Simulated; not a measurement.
## What a change does: geometry relaxation on InAs

System: InAs (P6₃mc, 4 atoms in the cell).
Method of run A: Kohn-Sham DFT of a periodic cell, BLYP with D4, built-in PAW, no spin polarisation.

The structure derives from a Materials Project entry. Text and figures count atoms from 1; the logs count them from 0 in places.

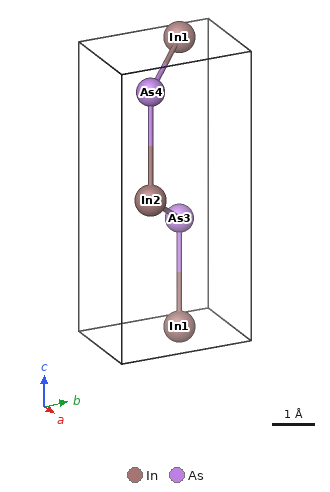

Figure 1. The input geometry (ball-and-stick view of the cell of the calculation, seen slightly off an axis; atoms are numbered from 1 in the order of the input). Near neighbours in the crystal (not all of them lie inside the picture): In has 4 As at 2.64 to 2.65 Å; As has 4 In at 2.64 to 2.65 Å.

### The input, run A
```yaml
crystal:
  lattice:
    - [4.3113997005, 0.0, 0.0]
    - [-2.1556998503, 3.7337816665, 0.0]
    - [0.0, 0.0, 7.08878558]
  atoms:
    - { symbol: In, position: [0.3333333333, 0.6666666667, 0.00058814] }
    - { symbol: In, position: [0.6666666667, 0.3333333333, 0.50058814] }
    - { symbol: As, position: [0.3333333333, 0.6666666667, 0.37491186] }
    - { symbol: As, position: [0.6666666667, 0.3333333333, 0.87491186] }
hamiltonian:
  xc: blyp
  pseudopotentials: { kind: paw }
  dispersion: d4
kpoints:
  mp_grid: { grid: [7, 7, 4] }
scf:
  occupations: { method: fermi_dirac, width: 0.05 }
output:
  forces: true
  stress: true
relax:
  f_tol: 0.01
  max_steps: 40
  cell: { stress_tol: 0.05 }
```

Launched with:
```bash
dft run input.yaml --threads 2 --pin off --max-ram 5632MiB --backend cpu --events-out ev --progress --plain --runs-dir out
```

Hardware: 2 threads of Intel Xeon @ 2.50GHz (Skylake/Cascade Lake), 189 GiB of memory available, shared host.

### Output, shortened to warnings, some set-up lines, iterations and results (run A)
```
Basis set: ecut = 420 eV, 2237 PW (Γ), exchange–correlation on 60×60×96 points (8 copies of the dense FFT grid, shifted against one another)
Symmetry: 12 space group operations
k-points: 24 of 196 (time reversal used)
Initial density: superposition of atomic densities (neutral atoms: chi_scale 0, normalization atom), corrected by the library's trained network
[...]
SCF iter   1: F=—  HF=-20964.662737 eV  |F-HF|=—  |Δ(HF+E_count)|=         —  Δρ=4.45e-3  dr2=1.34e-2  ethr=1.77e-3  ⟨swp⟩=6.3  Hψ=3385  notcnv=0
SCF iter   2: F=—  HF=-20964.658642 eV  |F-HF|=—  |Δ(HF+E_count)|=   4.09e-3  Δρ=2.52e-3  dr2=4.31e-3  ethr=2.40e-5  ⟨swp⟩=1.6  Hψ=1035  notcnv=0
SCF iter   3: F=—  HF=-20964.658060 eV  |F-HF|=—  |Δ(HF+E_count)|=   5.82e-4  Δρ=4.57e-4  dr2=1.98e-4  ethr=7.70e-6  ⟨swp⟩=2.0  Hψ=1435  notcnv=0
SCF iter   4: F=—  HF=-20964.657832 eV  |F-HF|=—  |Δ(HF+E_count)|=   2.28e-4  Δρ=2.36e-4  dr2=6.38e-5  ethr=3.54e-7  ⟨swp⟩=2.0  Hψ=1459  notcnv=0
SCF iter   5: F=—  HF=-20964.657825 eV  |F-HF|=—  |Δ(HF+E_count)|=   7.01e-6  Δρ=1.70e-4  dr2=2.13e-5  ethr=1.14e-7  ⟨swp⟩=2.0  Hψ=1459  notcnv=0
[... 21 lines ...]
SCF iter   4: F=—  HF=-20964.665361 eV  |F-HF|=—  |Δ(HF+E_count)|=   2.15e-7  Δρ=6.02e-7  dr2=6.17e-10  ethr=1.63e-11  ⟨swp⟩=2.0  Hψ=1489  notcnv=0
SCF iter   5: F=—  HF=-20964.665361 eV  |F-HF|=—  |Δ(HF+E_count)|=   2.62e-9  Δρ=3.11e-7  dr2=1.42e-10  ethr=1.10e-12  ⟨swp⟩=2.0  Hψ=1489  notcnv=0
SCF iter   6: F=-20964.665361 eV  HF=-20964.665361 eV  |F-HF|=1.09e-11  |Δ(HF+E_count)|=  9.35e-10  Δρ=4.54e-8  dr2=2.49e-12  ethr=1.00e-12  ⟨swp⟩=4.5  Hψ=2665  notcnv=0
SCF 4 converged in 6 iterations: F = -20964.665361 eV  dr2 = 2.49e-12
relax step   4: F+E_penalty+E_count = -20964.66536143 eV  Δ(F+E_penalty+E_count) = -3.824e-4 eV  max|allowed force component| = 1.797e-3 eV/Å  Δτ_max = 0.0000 Å  P = -0.019 …
basis re-selected at this cell: Δ(F+E_penalty+E_count) = -3.824e-4 eV, ΔP = +0.000 GPa vs the last step (what re-selecting the basis moved, of the pressure what is left beyond the Pulay correction that the steps carried, after the strain that the cell walked since its last selection, with what the …
SCF converged after 6 iterations
Free energy (F): -20964.665361 eV
Harris-Foulkes:  -20964.665361 eV  (|F-HF|=1.09e-11)
Internal energy: -20964.664140 eV  (E = F + TS)
E sigma→0 (E₀):  -20964.664751 eV
Entropy (-TS):   -0.001221 eV (-0.305 meV/atom)
Fermi energy:    7.651406 eV
--- Per-component energies (eV) ---
  E_band       = -634.525728
  E_kinetic    = 694.961583
  E_local      = -6703.046857  (includes V_loc(G=0)·N_el)
  E_nonlocal   = -615.055175
  E_hartree    = 3237.703837
  E_xc         = -582.263686
  E_vxc        = -349.391231  (∫ρ·V_xc dr)
  E_paw        = -12041.254843  (= ΣΔE_a)
  E_vpaw       = -137.401867  (= ΣTr[D̂ρ^β])
  E_aug_tail   = 0.000073  (compensation charges beyond the density's cutoff)
  E_ewald      = -4953.285267
  E_disp       = -2.436781  (pairwise vdW)
  E_core_change = 0.012976  (= ΣΔE_core)
  E_smearing   = -0.001221  (= −TS)
  E_closure    = -0.000000  (closes the sum)
  Σ components = -20964.665361   (vs F -20964.665361, Δ=0.00e0)
--- Forces (eV/Å), atoms counted from 1 ---
  atom   1  In     0.00000000     0.00000000     0.00179917
  atom   2  In    -0.00000000    -0.00000000     0.00179917
  atom   3  As     0.00000000     0.00000000    -0.00179446
  atom   4  As    -0.00000000    -0.00000000    -0.00179446
  max |Σ_I F_I| component: 9.41e-6 eV/Å
--- Stress (GPa, compression-positive) ---
       -0.024066      -0.000000       0.000000
       -0.000000      -0.024066      -0.000000
        0.000000       0.000000      -0.009687
  P = ⅓ Tr σ = -0.0193 GPa (-0.193 kbar)
--- Relaxed structure (3 steps of the walk, 3 accepted, 1 SCFs on fresh bases) ---
  F+E_penalty+E_count = -20964.66536143 eV   max|allowed force component| = 1.797e-3 eV/Å   (the final SCF, on the basis selected at the relaxed cell)
  cell:  # Å, volume = 116.4458 Å³
    - [4.336795784218985, 2.903752841206728e-11, 3.566464072226964e-35]
    - [-2.1683978921346396, 3.755775320144379, -6.725069617359985e-35]
    - [5.863965496897662e-35, -9.38234479503626e-35, 7.149166363394438]
  atoms:
[...]
```

The input of run B differs as follows (lines with − go, lines with + come):
```diff
-  dispersion: d4
+  dispersion: d3bj
```

Predict how the results change.

The total energies belong to different models, so their difference says nothing on which is more stable or more accurate. The volume per atom goes from 29.11 to 28.71 Å³. The SCF takes 22 iterations over all geometry steps against 23.

### Output, shortened to warnings, some set-up lines, iterations and results (run B)
```
Basis set: ecut = 420 eV, 2237 PW (Γ), exchange–correlation on 60×60×96 points (8 copies of the dense FFT grid, shifted against one another)
Symmetry: 12 space group operations
k-points: 24 of 196 (time reversal used)
Initial density: superposition of atomic densities (neutral atoms: chi_scale 0, normalization atom), corrected by the library's trained network
[...]
SCF iter   1: F=—  HF=-20965.067941 eV  |F-HF|=—  |Δ(HF+E_count)|=         —  Δρ=4.45e-3  dr2=1.34e-2  ethr=1.77e-3  ⟨swp⟩=6.3  Hψ=3385  notcnv=0
SCF iter   2: F=—  HF=-20965.063846 eV  |F-HF|=—  |Δ(HF+E_count)|=   4.09e-3  Δρ=2.52e-3  dr2=4.31e-3  ethr=2.40e-5  ⟨swp⟩=1.6  Hψ=1035  notcnv=0
SCF iter   3: F=—  HF=-20965.063264 eV  |F-HF|=—  |Δ(HF+E_count)|=   5.82e-4  Δρ=4.57e-4  dr2=1.98e-4  ethr=7.70e-6  ⟨swp⟩=2.0  Hψ=1435  notcnv=0
SCF iter   4: F=—  HF=-20965.063036 eV  |F-HF|=—  |Δ(HF+E_count)|=   2.28e-4  Δρ=2.36e-4  dr2=6.38e-5  ethr=3.54e-7  ⟨swp⟩=2.0  Hψ=1459  notcnv=0
SCF iter   5: F=—  HF=-20965.063029 eV  |F-HF|=—  |Δ(HF+E_count)|=   7.01e-6  Δρ=1.70e-4  dr2=2.13e-5  ethr=1.14e-7  ⟨swp⟩=2.0  Hψ=1459  notcnv=0
[... 20 lines ...]
SCF iter   3: F=—  HF=-20965.064094 eV  |F-HF|=—  |Δ(HF+E_count)|=   3.66e-7  Δρ=1.61e-6  dr2=1.76e-9  ethr=1.51e-11  ⟨swp⟩=2.0  Hψ=968  notcnv=0
SCF iter   4: F=—  HF=-20965.064094 eV  |F-HF|=—  |Δ(HF+E_count)|=   3.08e-8  Δρ=2.80e-7  dr2=1.02e-10  ethr=3.15e-12  ⟨swp⟩=2.0  Hψ=1009  notcnv=0
SCF iter   5: F=-20965.064094 eV  HF=-20965.064094 eV  |F-HF|=2.91e-11  |Δ(HF+E_count)|=   1.23e-9  Δρ=1.13e-7  dr2=1.39e-11  ethr=1.00e-12  ⟨swp⟩=4.2  Hψ=2907  notcnv=0
SCF 4 converged in 5 iterations: F = -20965.064094 eV  dr2 = 1.39e-11
relax step   4: F+E_penalty+E_count = -20965.06409394 eV  Δ(F+E_penalty+E_count) = -1.204e-4 eV  max|allowed force component| = 3.564e-5 eV/Å  Δτ_max = 0.0000 Å  P = -0.001 …
basis re-selected at this cell: Δ(F+E_penalty+E_count) = -1.204e-4 eV, ΔP = +0.000 GPa vs the last step (what re-selecting the basis moved, of the pressure what is left beyond the Pulay correction that the steps carried, after the strain that the cell walked since its last selection, with what the …
SCF converged after 5 iterations
Free energy (F): -20965.064094 eV
Harris-Foulkes:  -20965.064094 eV  (|F-HF|=2.91e-11)
Internal energy: -20965.062901 eV  (E = F + TS)
E sigma→0 (E₀):  -20965.063497 eV
Entropy (-TS):   -0.001193 eV (-0.298 meV/atom)
Fermi energy:    7.832926 eV
--- Per-component energies (eV) ---
  E_band       = -625.820903
  E_kinetic    = 695.745321
  E_local      = -6665.801730  (includes V_loc(G=0)·N_el)
  E_nonlocal   = -614.998714
  E_hartree    = 3223.282098
  E_xc         = -582.571346
  E_vxc        = -349.818225  (∫ρ·V_xc dr)
  E_paw        = -12041.339842  (= ΣΔE_a)
  E_vpaw       = -137.511876  (= ΣTr[D̂ρ^β])
  E_aug_tail   = 0.000073  (compensation charges beyond the density's cutoff)
  E_ewald      = -4976.514124
  E_disp       = -2.877612  (pairwise vdW)
  E_core_change = 0.012976  (= ΣΔE_core)
  E_smearing   = -0.001193  (= −TS)
  E_closure    = 0.000000  (closes the sum)
  Σ components = -20965.064094   (vs F -20965.064094, Δ=0.00e0)
--- Forces (eV/Å), atoms counted from 1 ---
  atom   1  In    -0.00000000     0.00000000     0.00003787
  atom   2  In     0.00000000    -0.00000000     0.00003787
  atom   3  As    -0.00000000     0.00000000    -0.00003341
  atom   4  As    -0.00000000    -0.00000000    -0.00003341
  max |Σ_I F_I| component: 8.93e-6 eV/Å
--- Stress (GPa, compression-positive) ---
       -0.002268      -0.000000      -0.000000
       -0.000000      -0.002268      -0.000000
       -0.000000      -0.000000       0.000636
  P = ⅓ Tr σ = -0.0013 GPa (-0.013 kbar)
--- Relaxed structure (3 steps of the walk, 3 accepted, 1 SCFs on fresh bases) ---
  F+E_penalty+E_count = -20965.06409394 eV   max|allowed force component| = 3.564e-5 eV/Å   (the final SCF, on the basis selected at the relaxed cell)
  cell:  # Å, volume = 114.8287 Å³
    - [4.315388799590273, 2.8894196041252433e-11, -3.423805509374565e-34]
    - [-2.1576943998201594, 3.7372363276375626, 1.711902754707136e-34]
    - [-5.629406877021755e-34, 0.0, 7.12000129216132]
  atoms:
[...]
```

### The two runs side by side

| quantity | run A | run B |
| --- | --- | --- |
| outcome | converged | converged |
| free energy per atom (eV) | −5241.1663 | −5241.2660 |
| pressure (GPa) | −0.02 | 0.00 |
| volume per atom (Å³) | 29.11 | 28.71 |
| largest force (eV/Å) | 0.002 | 0.000 |
| SCF iterations | 23 | 22 |
| irreducible k-points | 24 | 24 |
| wall time (shared host) | 23 s | 21 s |

For both runs: Points of doubt noted for this run: forces on files of another functional.
